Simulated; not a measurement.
ZrO₂

```
CELL_PARAMETERS angstrom
4.86765 0.00000 0.00000
0.00000 4.86765 0.00000
0.00000 0.00000 3.25703
ATOMIC_POSITIONS crystal
Zr 0.00000 0.00000 0.00000
Zr 0.50000 0.50000 0.50000
O 0.73782 0.34934 0.00000
O 0.23782 0.15066 0.50000
O 0.76218 0.84934 0.50000
O 0.26218 0.65066 0.00000
```

Space group Pnnm; a cell that goes back to a database of computed crystals (as listed there, or changed since), not necessarily the ambient phase; not relaxed (largest force 0.6 eV/Å); computed pressure about −5 GPa in this cell.

All numbers below come from DFT r2SCAN, scalar-relativistic, plane waves, PAW.

Predict the valence pseudo-density and electron localisation function between the atoms.

Answer. Zr–O (2.13 Å): the density is about 0.62 e/Å³ at the midpoint; the ELF peaks at about 0.85 in the valence shell of O, 0.6 Å from its nucleus, and drops to about 0.20 between the two atoms; no localised pair shows between them.

Metal or insulator at this level of theory?

Answer. It is gapped, with a Kohn–Sham gap of 4.1 eV at the computed k-points, an upper bound to the gap of this method.

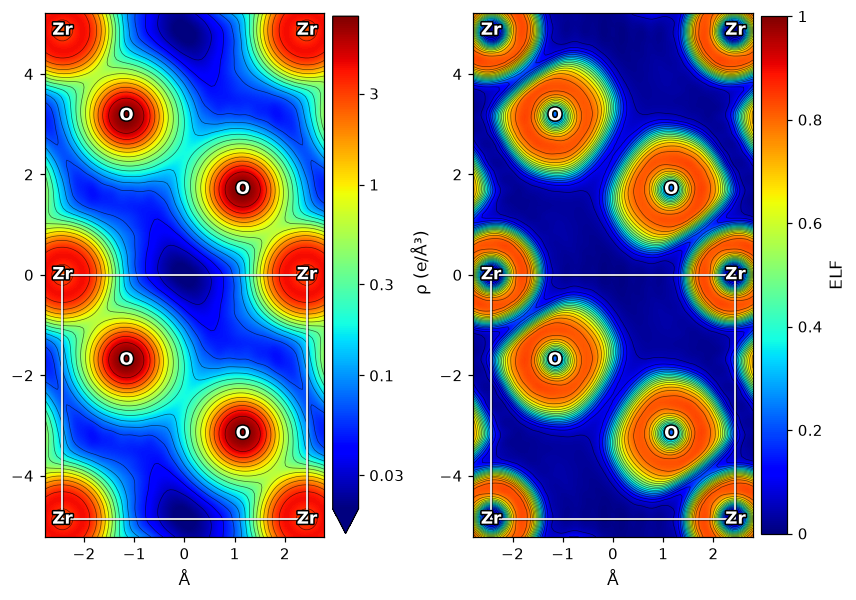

Computed valence pseudo-density and electron localisation function on the (001) plane of the conventional cell, in this order. 

In a PAW calculation such maps are meaningful between the atoms, not at the nuclei.

A run of the r2SCAN single point behind this (6 atoms in its input) needed 11 s of wall time on 2 threads of AMD EPYC 7R32 (Zen 2), with a peak memory of 0.65 GiB. The command was `dft run input.yaml --threads 2 --pin off --max-ram 5120MiB --backend cpu --events-out ev --progress --plain --runs-dir out`. The host was shared, so the time is rough. The program was a development build.
